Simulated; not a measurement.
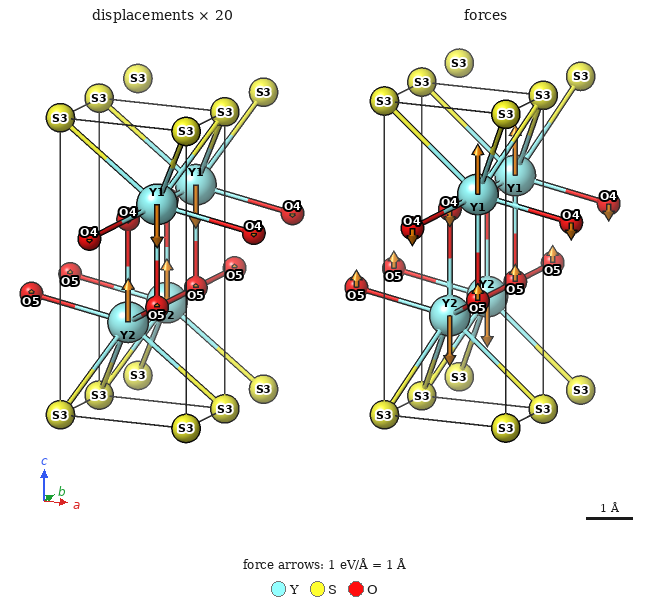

Left: a crystal of Y$_{2}$SO$_{2}$ (set up in P-3m1) in its unrelaxed database cell, with orange arrows for the displacements applied to it (without the part that the change of the cell carries along). Right: the displaced structure with the computed forces. Besides, the cell is strained by +5.6 % along c and −3.4 % across it (volume −1.4 %). A ball-and-stick model of the cell of the calculation, repeated 1 × 2 × 1 with one cell outlined, seen slightly off an axis.

These are results of DFT PBEsol, scalar-relativistic, plane waves, PAW, not measurements. Settings: plane-wave cutoff 420 eV; k-point mesh 9 × 9 × 4; occupations gaussian; smearing width 0.02 eV; no spin polarisation.

Question: How do the forces relate to the distortion?

Answer: The Y atoms are displaced by 0.05 Å relative to the cell: Y1 0.05 Å along −c. No relaxation follows. The energy rises by 48.0 meV per atom. Pressure: −3.1 GPa before, 0.9 GPa after. The principal stresses (compression positive) are −8.5 GPa along c and 5.6 GPa across it. The largest forces, 1.1 eV/Å, act on Y1 and Y2; on Y2 it points along −c. The forces mostly point back along the displacements (cosine −0.90). The gap on the k-mesh: 2.87 eV before, 1.90 eV after. Among the bonded contacts that change: O–Y 2.264 → 2.190 Å, O–Y 2.287 → 2.361 Å, S–Y 2.876 → 2.925 Å. The space group stays P-3m1 (No. 164).

Of two timed runs behind this (PBEsol single point; inputs of 5 atoms), the shorter took 4.4 s of wall time and the longer 5.8 s, on one thread (processor not recorded). The program was a development build.
